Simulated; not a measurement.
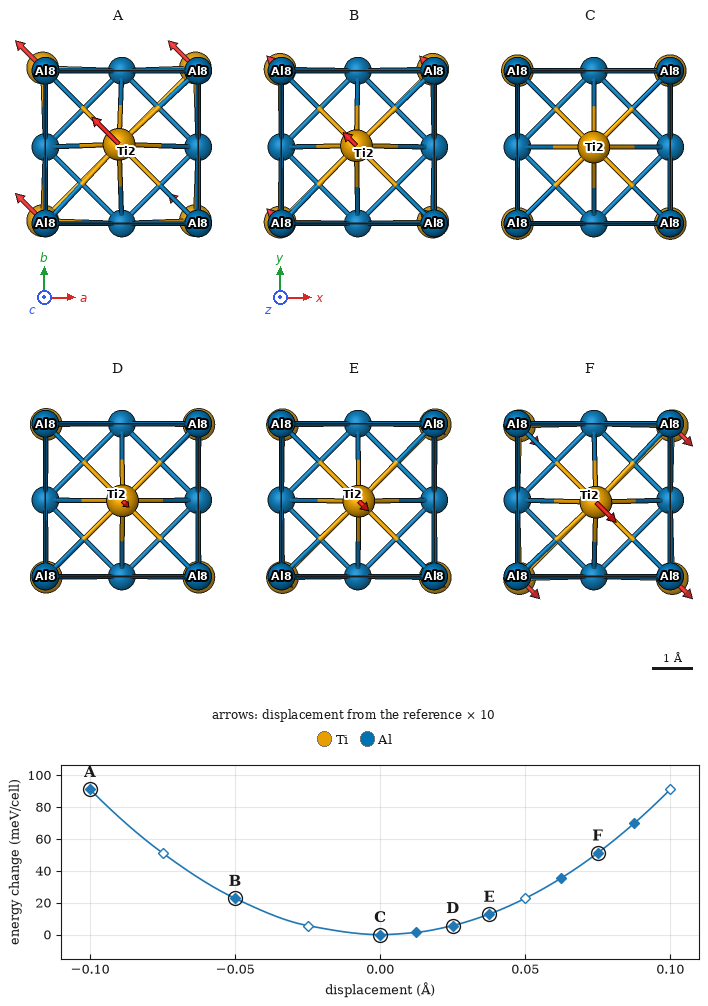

Energy scan for crystalline Ti$_{3}$Al$_{5}$ (P4/mmm), in which the whole Ti sublattice is shifted rigidly, along Cartesian [1 -1 0], all else fixed. The lettered frames are marked on the plot. Hollow markers are points alike by symmetry, not computed again. A ball-and-stick model of the cell of the calculation, seen along the c axis. Red arrows: displacements from the reference.

All numbers below come from an electronic-structure code, DFT PBEsol, scalar-relativistic, plane waves, PAW. Settings: plane-wave cutoff 420 eV; k-point mesh 10 × 10 × 6; occupations gaussian; smearing width 0.15 eV; no spin polarisation. Energies (free energies at the smearing named) are counted from the relaxed crystal.

### What does the scan show?

The lowest computed point lies at the displacement 0.00 Å (0.0 meV/cell). At the ends of the scan the energy is 91.0 meV/cell (−0.10 Å) and 91.0 meV/cell (0.10 Å). A fit over the points gives a curvature at zero of about 18 eV/Å² per cell. The well is symmetric. At the highest point the shortest interatomic distance is 2.65 Å, against 2.75 Å in the reference. The distortion takes the space group from P4/mmm to Amm2.

Time and hardware: 9 of the runs behind this (PBEsol single point; inputs of 8 atoms) took 7.4 to 13 s of wall time each (median 12 s), on 2 threads of Intel Xeon 6975P-C (Granite Rapids). Launch command: `dft run input.yaml --threads 2 --pin off --max-ram 5120MiB --backend cpu --events-out ev --progress --plain --runs-dir out`. The hosts were shared, and the program was a development build.
